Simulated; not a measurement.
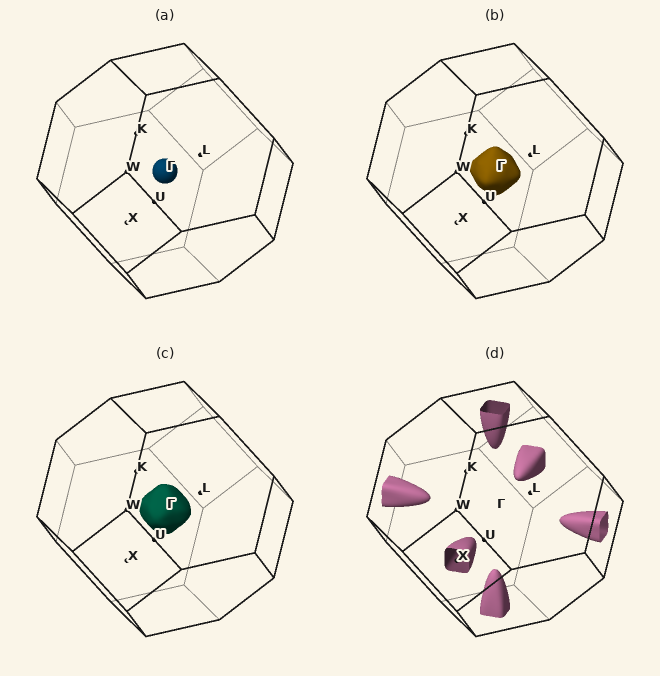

A computed Fermi surface in the first Brillouin zone. Each panel holds one band. The brighter face of a sheet looks towards empty states.

Which lattice has this zone with these labels?

Answer. Face-centred cubic.

What do the sheets look like?

Answer. Panel (a): one hole pocket centred at Γ (0.13 % of the zone).
Panel (b): one hole pocket centred at Γ (0.84 % of the zone).
Panel (c): one hole pocket centred at Γ (0.91 % of the zone).
Panel (d): three electron pockets centred at X (each 0.63 % of the zone).
A pocket cut by a face of the zone is counted once with the part on the opposite face.

The surface was computed for LuBi in space group Fm-3m; other compounds with the same structure and electron count can look alike.

Theory: DFT PBE, scalar-relativistic, plane waves, PAW; levels and slopes on a dense k mesh at the converged density. No spin polarisation. k mesh for the levels: 32×32×32. Unrelaxed database geometry. The cell comes from a database of computed structures, not from a measurement.

Spin-orbit coupling is left out; with Lu and Bi it can split, shift or remove sheets. Necks and pockets thinner than about two mesh steps aren't resolved, so separate pockets may in truth be joined.

Time and hardware: the run behind this (2 atoms in its input) needed 71 s (wall time) on one thread of Arm Neoverse V1, with a peak memory of 0.83 GiB. Launch command: `dft run input.yaml --threads 1 --pin off --max-ram 3072MiB --backend cpu --events-out ev --progress --plain --runs-dir out`. The host was shared, so the time is rough. The program was a development build.
